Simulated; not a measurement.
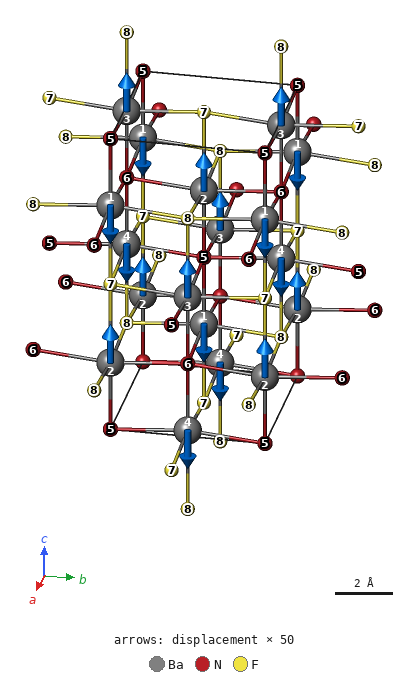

A relaxation of crystalline Ba2NF (built on the database structure type). The starting structure is drawn; blue arrows show the displacements (the part carried along by the change of the cell is left out), 50 times their true length.

The picture is a ball-and-stick view of the conventional cell (2 times the calculation's cell), seen from a free direction. Lengths and directions refer to the drawn axes.

The calculation used DFT, r2SCAN+rVV10, plane waves, PAW.

Input file:
```yaml
crystal:
  lattice:
    - [-2.7997306429, 2.7997306429, 5.7282343635]
    - [2.7997306429, -2.7997306429, 5.7282343635]
    - [2.7997306429, 2.7997306429, -5.7282343635]
  atoms:
    - { symbol: Ba, position: [0.7703695067, 0.7703695067, 0.0] }
    - { symbol: Ba, position: [0.2296304933, 0.2296304933, 0.0] }
    - { symbol: Ba, position: [0.9796304933, 0.4796304933, 0.5] }
    - { symbol: Ba, position: [0.5203695067, 0.0203695067, 0.5] }
    - { symbol: "N", position: [0.0, 0.0, 0.0] }
    - { symbol: "N", position: [0.75, 0.25, 0.5] }
    - { symbol: F, position: [0.5, 0.5, 0.0] }
    - { symbol: F, position: [0.25, 0.75, 0.5] }
kpoints:
  mp_grid: { grid: [6, 6, 6] }
hamiltonian:
  xc: r2scan
  dispersion: rvv10
scf:
  occupations: { method: fermi_dirac, width: 0.03 }
relax:
  f_tol: 0.01
  cell: {}
  max_steps: 120
```

Launched with:
```bash
dft run input.yaml --threads 2 --pin off --max-ram 18432MiB --backend cpu --events-out ev --progress --plain --runs-dir out
```

### Atoms of which element are displaced furthest, and by how much?

Barium: up to 0.031 Å, against 0.000 Å for fluorine.

### Describe the change and its energy.

The largest moves relative to the cell, 0.031 Å, are those of Ba1, Ba2, Ba3 and Ba4. Ba1 goes along −c. F and N stay in place. Cell: a = b 5.599 → 5.651 Å (+0.9 %), c 11.456 → 11.380 Å (−0.7 %). Volume +1.2 %. Some distances before and after: Ba1–F7 3.097 → 3.046 Å, Ba1–N6 2.809 → 2.832 Å, Ba1–F8 2.809 → 2.832 Å, Ba1–N5 2.631 → 2.644 Å. The space group stays I4_1/amd (No. 141). Over 3 accepted moves (5 points after the start) the energy falls by 15.0 meV per cell of the calculation. The largest force component goes from 0.1 to 0.0012 eV/Å. The pressure goes from 0.95 to 0.00 GPa. The line search rejected the trial step at point 1 of the run, counted from 0. The SCF was repeated once at an unchanged geometry on a basis and grid sized afresh for the cell, which shifted the energy by 0.3 meV per cell of the calculation at most. The run took 110 s on 2 threads of AMD EPYC 7R13 Processor (Zen 3), on a shared host, peak memory 1.7 GiB.
